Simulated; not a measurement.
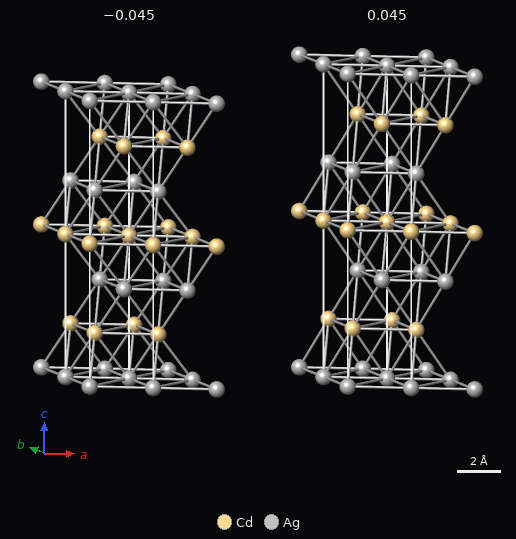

A crystal of CdAg (set up in R-3m), under strain along c alone (the other axes held, atoms fixed by symmetry), with energies (extrapolated to zero smearing) counted from the relaxed crystal, which is the row at zero. The picture shows the first and the last member. The picture is a ball-and-stick view of the cell of the calculation, repeated 2 × 2 × 1 with one cell outlined, seen slightly off an axis.

Computed with an electronic-structure code: DFT r2SCAN, scalar-relativistic, plane waves, PAW. Settings: plane-wave cutoff 500 eV; k-point mesh 15 × 15 × 4; occupations gaussian; smearing width 0.1 eV; no spin polarisation.

| strain | energy (meV/atom) | a (Å) | c (Å) |
| --- | --- | --- | --- |
| −0.045 | 20.32 | 3.021 | 13.647 |
| −0.03 | ? | ? | ? |
| −0.015 | 2.13 | 3.021 | 14.076 |
| 0.0 | 0.00 | 3.021 | 14.290 |
| 0.015 | 1.77 | 3.021 | 14.505 |
| 0.03 | 6.90 | 3.021 | 14.719 |
| 0.045 | 14.67 | 3.021 | 14.933 |

**Estimate the missing row from the others, and compare with the calculation.**

A parabola through three neighbouring rows (−0.045, −0.015, 0.0) gives, with Lagrange weights, (0.3333)(20.32) + (1.0000)(2.13) + (−0.3333)(0.00) = 8.90 meV/atom. The calculation gives 8.67 meV/atom (a = 3.021 Å, c = 13.861 Å). The estimate is 0.23 meV/atom too high. From the first member to the last: Ag–Cd 2.866 → 3.039 Å.

The whole series:

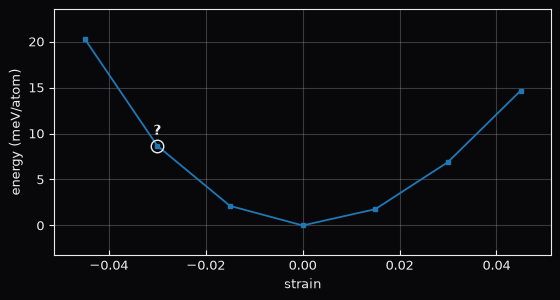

Time and hardware: 7 of the runs behind this (r2SCAN single point; inputs of 6 atoms) took 34 to 78 s of wall time each (median 36 s), on one thread (processor not recorded). The program was a development build.
